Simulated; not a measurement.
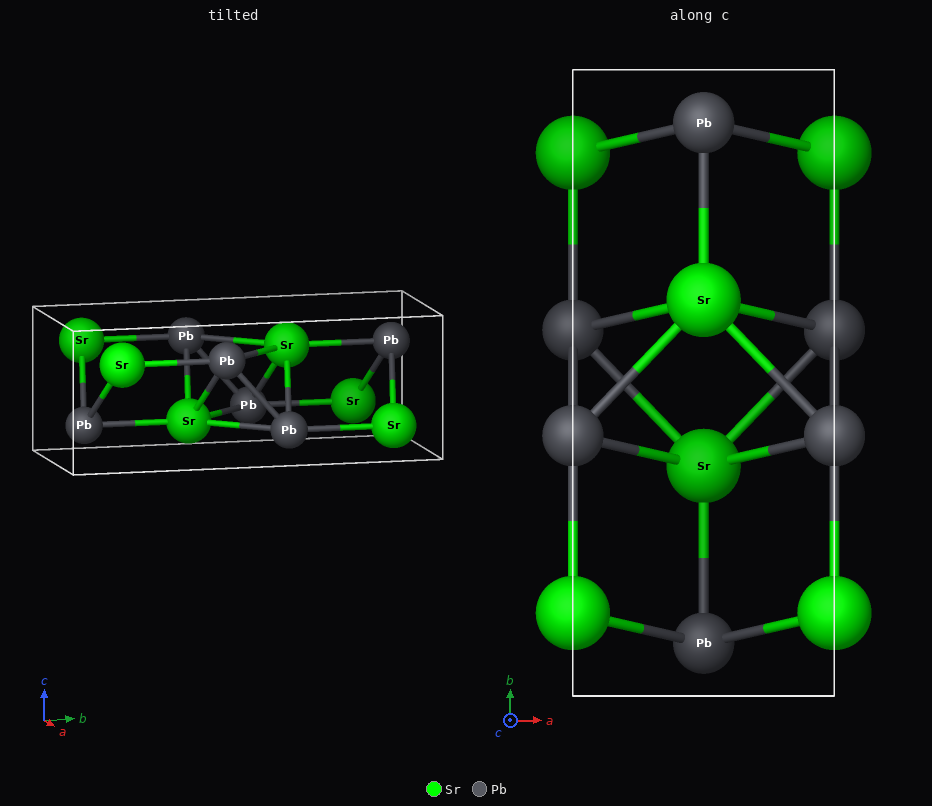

The figure gives a ball-and-stick picture of the atoms, viewed slightly off an axis and along the c axis. The wireframe shows the conventional unit cell. Cell: a = 5.11 Å, b = 12.24 Å, c = 4.67 Å, α = 90.00°, β = 90.00°, γ = 90.00°.

The initial geometry was a structure as deposited in the Crystallography Open Database. Earlier steps of the study may have refined or changed the cell and positions. The program was used for an electronic-structure calculation on it.

Q: Explain the picture.

A: The stoichiometry is SrPb. Space group: Cmcm (No. 63). Lattice: base-centred orthorhombic. Cell content 4 Sr, 4 Pb; Z = 4. Sr is linked to seven Pb at about 3.5 to 3.7 Å. About every Pb there are seven Sr and two Pb (about 3.5 to 3.7 Å to Sr, 3.1 Å to Pb). The bonds build a three-dimensional framework.

Level of theory and settings: unnamed code, DFT r2SCAN, scalar-relativistic, plane waves, PAW, a 500 eV plane-wave basis, k-points about 0.13 Å⁻¹ apart, Gaussian smearing of 0.1 eV, no spin polarisation.

Q: Is it conducting or gapped at this level?

A: No gap: in this calculation bands cross the Fermi level.

Q: Predict the Bader charges.

A: Sr +1.33 e; Pb -1.33 e.

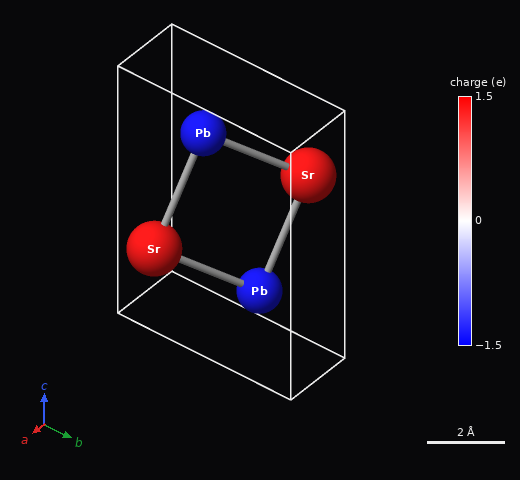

The atoms coloured by those charges. The run's cell of 4 atoms is drawn in a reduced setting, so axes and origin can differ from the first picture.

Q: Does the calculation find this structure at rest?

A: Yes. All forces vanish to within 0.01 eV/Å. The pressure is 0.0 GPa, close to zero.

Time and hardware: a run of the r2SCAN single point behind this (4 atoms in its input) took 5.9 min of wall time on one thread of Arm Neoverse V2, with a peak memory of 2.1 GiB. Launch command: `dft run input.yaml --threads 1 --pin off --max-ram 2560MiB --backend cpu --events-out ev --progress --plain --runs-dir out`. The host was shared with other jobs. The program was a development build.
